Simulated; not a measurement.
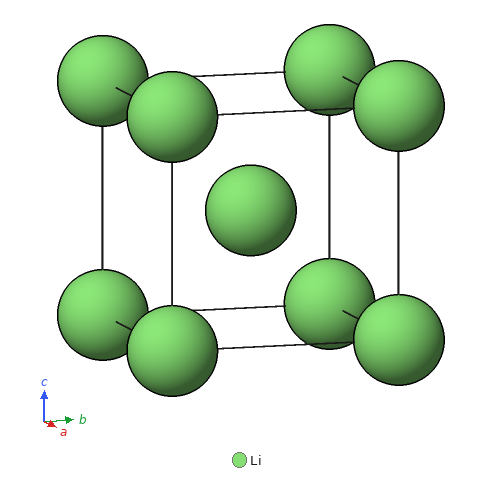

A spheres-only rendering, viewed slightly off an axis. Lines trace the edges of the conventional unit cell.

Cell dimensions are a = 3.78 Å, b = 3.78 Å, c = 3.78 Å, α = 90.00°, β = 90.00°, γ = 90.00°.

> How many atoms are there in one cell?

2 (lithium), counting shared atoms by their share.

> State the lattice type.

Body-centred cubic.

> Determine the space group.

Im-3m (No. 229), with Li on 2a.

> Which textbook structure type do you recognise?

Body-centred cubic (W type).

Provenance: a measured structure from the Crystallography Open Database. The cell was then strained or its atoms displaced on purpose. It went into a calculation with the program.

Run time: the PBEsol single point behind this took 2.7 s (wall time) on one thread of Arm Neoverse V2, with a peak memory of 0.31 GiB. The host was shared, so the time is rough. The program was a development build.
